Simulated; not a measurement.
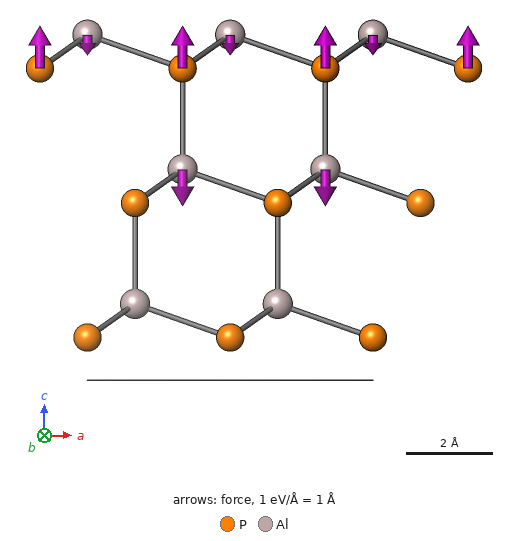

Starting geometry of a slab of composition AlP (cut from the F-43m phase) with the computed forces as purple arrows. A ball-and-stick model of the cell of the calculation, outlined in the plane, without the vacuum, seen along the b axis.

Case: clean slab, lower planes held. The slab is the (1 1 1) face of AlP. 12 atoms are held fixed.

These are results of DFT PBE+D3(BJ), scalar-relativistic, plane waves, PAW, not measurements.

The input:
```yaml
crystal:
  lattice:
    - [7.7102570176, 0.0, 0.0]
    - [-3.8551285088, 6.6772784469, 0.0]
    - [0.0, 0.0, 23.0823233045]
  atoms:
    - { symbol: P, position: [0.5, 0.0, 0.3465855622] }
    - { symbol: P, position: [0.5, 0.5, 0.3465855622] }
    - { symbol: P, position: [0.0, 0.0, 0.3465855622] }
    - { symbol: P, position: [0.0, 0.5, 0.3465855622] }
    - { symbol: Al, position: [0.1666666667, 0.8333333333, 0.3806776595] }
    - { symbol: Al, position: [0.1666666667, 0.3333333333, 0.3806776595] }
    - { symbol: Al, position: [0.6666666667, 0.8333333333, 0.3806776595] }
    - { symbol: Al, position: [0.6666666667, 0.3333333333, 0.3806776595] }
    - { symbol: P, position: [0.6666666667, 0.8333333333, 0.4829539514] }
    - { symbol: P, position: [0.6666666667, 0.3333333333, 0.4829539514] }
    - { symbol: P, position: [0.1666666667, 0.8333333333, 0.4829539514] }
    - { symbol: P, position: [0.1666666667, 0.3333333333, 0.4829539514] }
    - { symbol: Al, position: [0.3333333333, 0.6666666667, 0.5170460486] }
    - { symbol: Al, position: [0.3333333333, 0.1666666667, 0.5170460486] }
    - { symbol: Al, position: [0.8333333333, 0.6666666667, 0.5170460486] }
    - { symbol: Al, position: [0.8333333333, 0.1666666667, 0.5170460486] }
    - { symbol: P, position: [0.8333333333, 0.6666666667, 0.6193223405] }
    - { symbol: P, position: [0.8333333333, 0.1666666667, 0.6193223405] }
    - { symbol: P, position: [0.3333333333, 0.6666666667, 0.6193223405] }
    - { symbol: P, position: [0.3333333333, 0.1666666667, 0.6193223405] }
    - { symbol: Al, position: [0.5, 0.5, 0.6534144378] }
    - { symbol: Al, position: [0.5, 0.0, 0.6534144378] }
    - { symbol: Al, position: [0.0, 0.5, 0.6534144378] }
    - { symbol: Al, position: [0.0, 0.0, 0.6534144378] }
basis:
  ecutwfc: 420
kpoints:
  mp_grid: { grid: [3, 3, 1] }
hamiltonian:
  xc: pbe
  dispersion: d3bj
scf:
  occupations: { method: gaussian, width: 0.05 }
output:
  forces: true
  eigenvalues: true
  write_density: true
  write_potential: true
  elf: true
  volumetric_format: npy
relax:
  adjacent_minimum: "off"
  f_tol: 0.03
  max_steps: 70
  constraints: [{ sites: [0, 1, 2, 3, 4, 5, 6, 7, 8, 9, 10, 11] }]
efield:
  axis: 3
  dipole_correction: true
  ramp_width: 0.04
```

Launched with:
```bash
dft run input.yaml --threads 2 --pin off --max-ram 5120MiB --backend cpu --events-out ev --progress --plain --runs-dir out
```

Q: Is this structure relaxed? If not, where do the atoms go?

A: It isn't relaxed: the largest force vector, on P atoms, is 1.01 eV/Å. The final displacements follow the starting forces only in part (cosine between the two patterns 0.70). The largest moves, 0.15 Å, are those of Al21, Al22, Al23 and Al24. Al21 goes along the normal (−c). Largest moves by element: Al 0.15 Å, P 0.02 Å. The cell stays as it was. Near-neighbour distances that change, for instance: Al13–P19 2.361 → 2.478 Å, P17–Al21 2.361 → 2.310 Å, P10–Al14 2.361 → 2.330 Å. Bond angles that change, for instance: Al16–P18–Al22 109.5° → 105.5°, Al22–P18–Al23 109.5° → 113.1°, P17–Al23–P18 109.5° → 113.1°. Over 3 geometry steps the energy falls by 0.327 eV per cell of the calculation. The largest force component left free by the constraints goes from 1 to 0.017 eV/Å. The run took 66 s on 2 threads of Arm Neoverse V1, with other jobs on the host, peak memory 1.3 GiB.
